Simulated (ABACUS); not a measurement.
Single-point calculation at one volume of an equation of state, with input and output: CuO

The run: single-point calculation at one volume of an equation of state of CuO (C2/c, 4 atoms in the cell). Method and program: Kohn-Sham DFT of a periodic cell, OLYP, SSSP 1.3 efficiency PBE (ABACUS 3.10.1).

The structure derives from an entry of the Crystallography Open Database. It belongs to a series of runs on one base structure; here: volume scaled by 0.94.

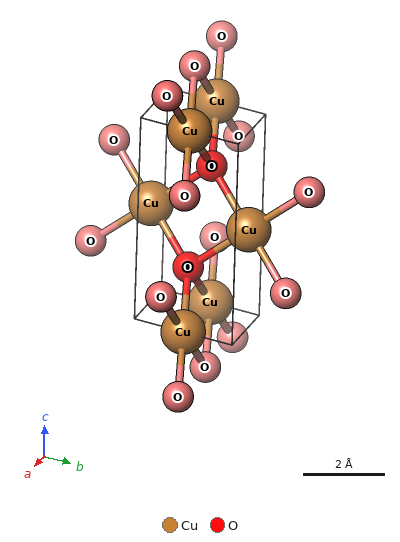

**Figure 1.** The structure as given in the input (ball-and-stick view of the cell of the calculation, seen slightly off an axis; neighbours outside the cell are drawn fainter). Near neighbours in the crystal (not all of them lie inside the picture): Cu has 4 O at 1.91 to 1.92 Å; O has 4 Cu at 1.91 to 1.92 Å.

Outcome

- outcome: refused by the program
- space group (tolerance 0.01 Å): C2/c (15)
- electrons treated: 34
- hardware: 4 threads of Intel Xeon @ 2.50GHz (Skylake/Cascade Lake), 16 GiB of memory available, shared host

Diagnosis

The program refused the input: “Pseudopotential data do not match.”

The input
```python
"""ABACUS run from a structure file: ASE reads it, the script writes STRU, KPT and INPUT."""
import re
import subprocess
import spglib
from ase import Atoms
from ase.io import read
from ase.units import Bohr

atoms = read("CuO.cif")
cell, frac, numbers = spglib.standardize_cell((atoms.cell[:], atoms.get_scaled_positions(), atoms.numbers), to_primitive=True, symprec=1e-4)
atoms = Atoms(numbers=numbers, cell=cell, scaled_positions=frac, pbc=True)  # the primitive cell
atoms = atoms[(-atoms.numbers).argsort(kind="stable")]  # ABACUS lists atoms element by element
pseudo = {'Cu': 'Cu.paw.z_11.ld1.psl.v1.0.0-low.upf', 'O': 'O.pbe-n-kjpaw_psl.0.1.UPF'}
orbital = {}
magmoms = None
kmesh = [8, 8, 4]
params = {
    'suffix': 'CuO',
    'calculation': 'scf',
    'basis_type': 'pw',
    'pseudo_dir': './',
    'symmetry': 1,
    'dft_functional': 'GGA_X_OPTX+GGA_C_LYP',
    'ecutwfc': 55,
    'pseudo_rcut': 10,
    'nspin': 1,
    'nbands': 21,
    'ks_solver': 'dav',
    'smearing_method': 'fd',
    'smearing_sigma': 0.00367493,
    'scf_thr': 1e-08,
    'scf_nmax': 100,
    'mixing_type': 'broyden',
    'mixing_beta': 0.7,
    'cal_force': 1,
    'cal_stress': 1,
    'ecutrho': 440,
    'kpar': 4,
}

symbols = atoms.get_chemical_symbols()
elements = list(dict.fromkeys(symbols))
lines = ["ATOMIC_SPECIES"] + [f"{e} {atoms.get_masses()[symbols.index(e)]:.4f} {pseudo[e]}" for e in elements]
if orbital:
    lines += ["", "NUMERICAL_ORBITAL"] + [orbital[e] for e in elements]
lines += ["", "LATTICE_CONSTANT", f"{1 / Bohr:.10f}", "", "LATTICE_VECTORS"]
lines += [" ".join(f"{x:.10f}" for x in v) for v in atoms.cell]
lines += ["", "ATOMIC_POSITIONS", "Direct"]
for e in elements:
    lines += ["", e, "0.0", str(symbols.count(e))]
    for i, p in enumerate(atoms.get_scaled_positions(wrap=False)):
        if symbols[i] == e:
            mag = "" if magmoms is None else " mag " + " ".join(str(x) for x in (magmoms[i] if isinstance(magmoms[i], list) else [magmoms[i]]))
            lines.append(" ".join(f"{x:.10f}" for x in p) + " 1 1 1" + mag)
open("STRU", "w").write("\n".join(lines) + "\n")
open("KPT", "w").write("K_POINTS\n0\nGamma\n%d %d %d 0 0 0\n" % tuple(kmesh))
open("INPUT", "w").write("INPUT_PARAMETERS\n" + "".join(f"{k:<20s}{v}\n" for k, v in params.items()))

done = subprocess.run(['mpirun', '-np', '4', 'abacus'])
if done.returncode:
    raise SystemExit(done.returncode)
log = open("OUT.CuO/running_scf.log").read()
print("final energy (eV):", re.findall(r"FINAL_ETOT_IS (\S+)", log))
```

File CuO.cif
```
data_CuO
_cell_length_a 4.58808746
_cell_length_b 3.35273142
_cell_length_c 5.02410123
_cell_angle_alpha 90.00000000
_cell_angle_beta 99.54000000
_cell_angle_gamma 90.00000000
_space_group_name_H-M_alt 'C2/c'
_space_group_name_Hall '-C 2yc'
_space_group_IT_number 15
loop_
_space_group_symop_operation_xyz
'x,y,z'
'-x,-y,-z'
'-x,y,-z+1/2'
'x,-y,z+1/2'
'x+1/2,y+1/2,z'
'-x+1/2,-y+1/2,-z'
'-x+1/2,y+1/2,-z+1/2'
'x+1/2,-y+1/2,z+1/2'
loop_
_atom_site_label
_atom_site_type_symbol
_atom_site_symmetry_multiplicity
_atom_site_Wyckoff_symbol
_atom_site_fract_x
_atom_site_fract_y
_atom_site_fract_z
_atom_site_occupancy
Cu1 Cu 4 c 0.2500000000 0.7500000000 0.5000000000 1
O1 O 4 e 0.5000000000 0.0816000000 0.7500000000 1
```

File INPUT
```
INPUT_PARAMETERS
suffix              CuO
calculation         scf
basis_type          pw
pseudo_dir          ./
symmetry            1
dft_functional      GGA_X_OPTX+GGA_C_LYP
ecutwfc             55
pseudo_rcut         10
nspin               1
nbands              21
ks_solver           dav
smearing_method     fd
smearing_sigma      0.00367493
scf_thr             1e-08
scf_nmax            100
mixing_type         broyden
mixing_beta         0.7
cal_force           1
cal_stress          1
ecutrho             440
kpar                4
```

File STRU
```
ATOMIC_SPECIES
Cu 63.5460 Cu.paw.z_11.ld1.psl.v1.0.0-low.upf
O 15.9990 O.pbe-n-kjpaw_psl.0.1.UPF

LATTICE_CONSTANT
1.8897261258

LATTICE_VECTORS
2.2940437300 -1.6763657100 0.0000000000
2.2940437300 1.6763657100 0.0000000000
-0.8326750586 0.0000000000 4.9546185944

ATOMIC_POSITIONS
Direct

Cu
0.0
2
0.5000000000 0.0000000000 0.5000000000 1 1 1
0.0000000000 0.5000000000 0.0000000000 1 1 1

O
0.0
2
0.4184000000 0.5816000000 0.7500000000 1 1 1
0.5816000000 0.4184000000 0.2500000000 1 1 1
```

File KPT
```
K_POINTS
0
Gamma
8 8 4 0 0 0
```

Command:
```bash
OMP_NUM_THREADS=1 python run_abacus.py > log
```

Output
```
ABACUS v3.10.1

               Atomic-orbital Based Ab-initio Computation at UStc

 ------------------------------------------------------------------------------------

 READING GENERAL INFORMATION
                           global_out_dir = OUT.CuO/
                           global_in_card = INPUT
                               pseudo_dir = ./
                              orbital_dir =
                                    DSIZE = 4
                                    GSIZE = 1

 READING UNITCELL INFORMATION
                                    ntype = 2
                  lattice constant (Bohr) = 1.88973
              lattice constant (Angstrom) = 1

 READING ATOM TYPE 1
                               atom label = Cu
                      L=0, number of zeta = 1
                      L=1, number of zeta = 1
                      L=2, number of zeta = 1
             number of atom for this type = 2

 READING ATOM TYPE 2
                               atom label = O
                      L=0, number of zeta = 1
                      L=1, number of zeta = 1
                      L=2, number of zeta = 1
             number of atom for this type = 2

                        TOTAL ATOM NUMBER = 4
DIRECT COORDINATES
    atom                   x                   y                   z     mag                  vx                  vy                  vz
taud_Cu1            0.5000000000        0.0000000000        0.5000000000  0.0000        0.0000000000        0.0000000000        0.0000000000
taud_Cu2            0.0000000000        0.5000000000        0.0000000000  0.0000        0.0000000000        0.0000000000        0.0000000000
taud_O1            0.4184000000        0.5816000000        0.7500000000  0.0000        0.0000000000        0.0000000000        0.0000000000
taud_O2            0.5816000000        0.4184000000        0.2500000000  0.0000        0.0000000000        0.0000000000        0.0000000000

                          Volume (Bohr^3) = 257.162
                             Volume (A^3) = 38.1075

 Lattice vectors: (Cartesian coordinate: in unit of a_0)
             +2.29404            -1.67637                  +0
             +2.29404            +1.67637                  +0
            -0.832675                  +0            +4.95462
 Reciprocal vectors: (Cartesian coordinate: in unit of 2 pi/a_0)
            +0.217956           -0.298264          +0.0366297
            +0.217956           +0.298264          +0.0366297
                   -0                  -0           +0.201832
 The esolver type has been set to : ksdft_pw

 !!!!!!!!!!!!!!!!!!!!!!!!!!!!!!!!!!!!!!!!!!!!!!!!!!!!!!!!!
                         NOTICE
 !!!!!!!!!!!!!!!!!!!!!!!!!!!!!!!!!!!!!!!!!!!!!!!!!!!!!!!!!

 Pseudopotential data do not match.
 CHECK IN FILE : OUT.CuO/warning.log

 !!!!!!!!!!!!!!!!!!!!!!!!!!!!!!!!!!!!!!!!!!!!!!!!!!!!!!!!!
                         NOTICE
 !!!!!!!!!!!!!!!!!!!!!!!!!!!!!!!!!!!!!!!!!!!!!!!!!!!!!!!!!
 Check in file : OUT.CuO/warning.log
```

Standard output
```
ABACUS v3.10.1

               Atomic-orbital Based Ab-initio Computation at UStc

 !!!!!!!!!!!!!!!!!!!!!!!!!!!!!!!!!!!!!!!!!!!!!!!!!!!!!!!!!
                         NOTICE
 !!!!!!!!!!!!!!!!!!!!!!!!!!!!!!!!!!!!!!!!!!!!!!!!!!!!!!!!!

 Pseudopotential data do not match.
 CHECK IN FILE : OUT.CuO/warning.log

 !!!!!!!!!!!!!!!!!!!!!!!!!!!!!!!!!!!!!!!!!!!!!!!!!!!!!!!!!
                         NOTICE
 !!!!!!!!!!!!!!!!!!!!!!!!!!!!!!!!!!!!!!!!!!!!!!!!!!!!!!!!!
```

File warning.log
```
UnitCell::read_cell_pseudopots  warning : Pseudopotential data do not match.
```

Timing: the OLYP equation of state behind this (4 atoms in its input) lasted 0.79 s of wall time on 4 MPI ranks of Intel Xeon Platinum 8259CL (Skylake/Cascade Lake). The machine was shared, so the time is rough.
